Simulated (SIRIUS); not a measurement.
## A series of single points on BaO$_{2}$

System: BaO$_{2}$ (3 atoms in the cell).
Method: Kohn-Sham DFT of a periodic cell, PBEsol, dojo-sr-pbesol-0.4.1-standard, no spin polarisation (SIRIUS 7.12.0).

The 7 runs differ only in the geometry, by an even scaling of the cell at fixed fractional positions. The structure derives from an entry of the Crystallography Open Database.

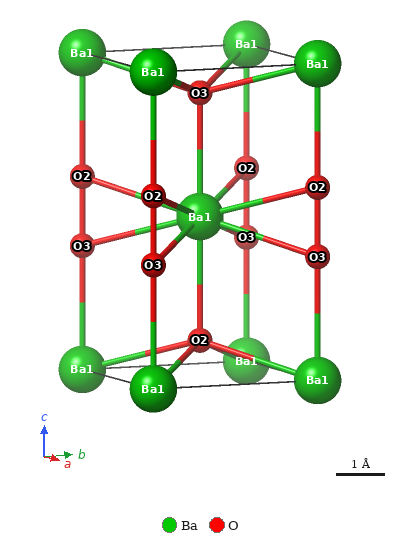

Figure 1. The structure of run 4 (ball-and-stick view of the cell 2 times as large as that of the calculation, set on its symmetry axes, seen slightly off an axis; atoms are numbered from 1 in the order of the input). An atom can appear more than once, as a periodic image.

## Input of run 4
```
{
  "control": {
    "processing_unit": "cpu",
    "verbosity": 2,
    "num_bands_to_print": 19,
    "print_forces": true,
    "print_stress": true
  },
  "parameters": {
    "electronic_structure_method": "pseudopotential",
    "xc_functionals": ["XC_GGA_X_PBE_SOL", "XC_GGA_C_PBE_SOL"],
    "gk_cutoff": 9.2,
    "pw_cutoff": 18.4,
    "ngridk": [10, 10, 10],
    "shiftk": [0, 0, 0],
    "smearing": "fermi_dirac",
    "smearing_width": 0.0018374661,
    "num_bands": 19,
    "num_mag_dims": 0,
    "num_dft_iter": 100,
    "energy_tol": 1e-08,
    "density_tol": 1e-06
  },
  "iterative_solver": {
    "type": "davidson",
    "min_tolerance": 1e-10
  },
  "mixer": {
    "type": "anderson",
    "beta": 0.7,
    "max_history": 8
  },
  "settings": {
    "tol_ne": 1e-10,
    "pseudo_grid_cutoff": 6.5
  },
  "unit_cell": {
    "lattice_vectors": [
      [-3.591991417689, 3.591991417689, 6.404848754194],
      [3.591991417689, -3.591991417689, 6.404848754194],
      [3.591991417689, 3.591991417689, -6.404848754194]
    ],
    "atom_coordinate_units": "lattice",
    "atom_types": ["Ba", "O"],
    "atom_files": {
      "Ba": "Ba.json",
      "O": "O.json"
    },
    "atoms": {
      "Ba": [
        [0.0, 0.0, 0.0]
      ],
      "O": [
        [0.6093, 0.6093, 0.0],
        [0.3907, 0.3907, 0.0]
      ]
    }
  }
}
```

Command:
```bash
upf_to_json Ba.upf
upf_to_json O.upf
OMP_NUM_THREADS=4 sirius.scf --input=sirius.json --output=out.json --task=0
```

Lattice vectors (Å) and fractional positions of run 4:
```
  -1.900800    1.900800    3.389300
   1.900800   -1.900800    3.389300
   1.900800    1.900800   -3.389300
Ba  0.000000  0.000000  0.000000
O   0.609300  0.609300 -0.000000
O   0.390700  0.390700  0.000000
```

Run 2 differs from it as follows:
```diff
-      [-3.591991417689, 3.591991417689, 6.404848754194],
-      [3.591991417689, -3.591991417689, 6.404848754194],
-      [3.591991417689, 3.591991417689, -6.404848754194]
+      [-3.543445042163, 3.543445042163, 6.31828613272],
+      [3.543445042163, -3.543445042163, 6.31828613272],
+      [3.543445042163, 3.543445042163, -6.31828613272]
```

## Results, with one run withheld

| run | volume per atom (Å³) | free energy per atom, from the lowest run given (meV) | pressure (GPa) | gap on the mesh (eV) |
| --- | --- | --- | --- | --- |
| 1 | 15.348 | 12.37 | 5.25 | 1.92 |
| 2 | 15.674 | ? | ? | ? |
| 3 | 16.001 | 0.02 | 0.92 | 2.01 |
| 4 | 16.328 | 0.00 | −0.91 | 2.04 |
| 5 | 16.654 | 3.50 | −2.54 | 2.08 |
| 6 | 16.981 | 10.14 | −4.00 | 2.11 |
| 7 | 17.307 | 19.60 | −5.30 | 2.14 |

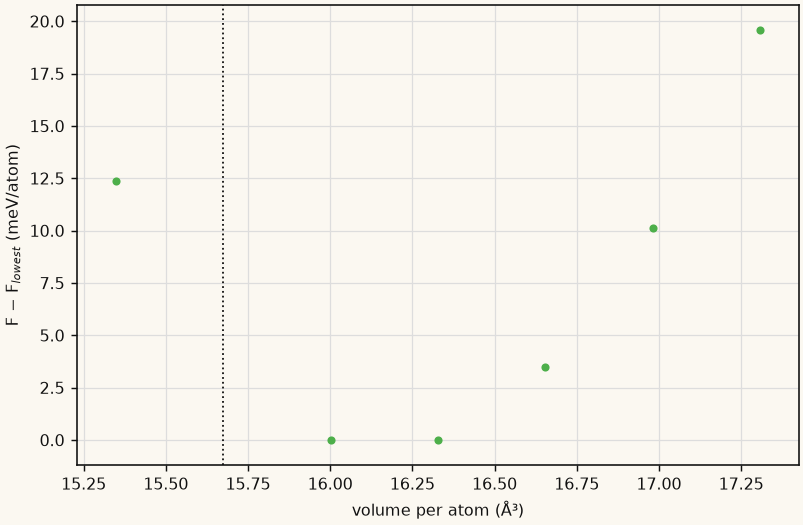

Figure 2. Free energy per atom of the runs given; the dotted line marks run 2.

Estimate the energy of run 2 from the others.

A cubic polynomial in V^(−2/3) (the Birch–Murnaghan form), fitted to the 6 runs given, misses them by at most 0.01 meV per atom. With x = V^(−2/3) − 0.15482 Å⁻², it reads F = 0.60987 − 1333.1 x + 4.1577e+05 x² + 7.5051e+05 x³ (meV per atom). At run 2 it gives 4.00 meV per atom, and the run itself gives 3.99. The slope of the fit gives a pressure −dF/dV of 2.99 GPa there, and the run prints 2.96 GPa. The fit has its minimum at 16.165 Å³ per atom, where V d²F/dV² gives 90.4 GPa. Cell shape and fractional positions are held, so this is the stiffness under even scaling; the relaxed bulk modulus wasn't computed. The gap on the mesh goes, without turning, from 1.92 eV in run 1 to 2.14 eV in run 7; run 2 has 1.97 eV. These are gaps of this functional on this mesh, which can miss the band edges; they aren't the measured gap.

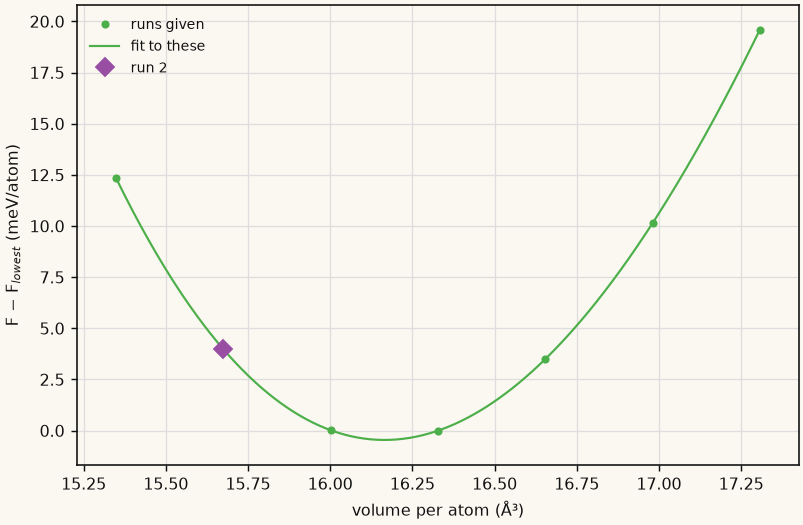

Figure 3. The fit and the withheld run.

## Some lines of the output (run 2)
```
[...]
[find] Total energy                   :     -61.11254451 (Ha),    -122.22508902 (Ry)
[find] Free energy (E-TS)             :     -61.11254451 (Ha),    -122.22508902 (Ry)
[find] band gap (eV)                  :       1.96578253
[find] Efermi                         :       0.37997161
[find] Total energy                   :     -61.11254453 (Ha),    -122.22508906 (Ry)
[find] Free energy (E-TS)             :     -61.11254453 (Ha),    -122.22508906 (Ry)
[find] band gap (eV)                  :       1.96687909
[find] Efermi                         :       0.37997285
[find] band gap (eV)                  :       1.96713887
[find] Efermi                         :       0.37997312
[find] band gap (eV)                  :       1.96710588
[find] Efermi                         :       0.37997301
[find] band gap (eV)                  :       1.96708079
[find] Efermi                         :       0.38036633
```

Timing: 7 timed runs behind this (PBEsol single point; inputs of 3 atoms) needed 50 to 62 s of wall time each (median 54 s), on 4 threads of Intel Xeon 6975P-C (Granite Rapids). The hosts were shared with other jobs, which can slow a run.
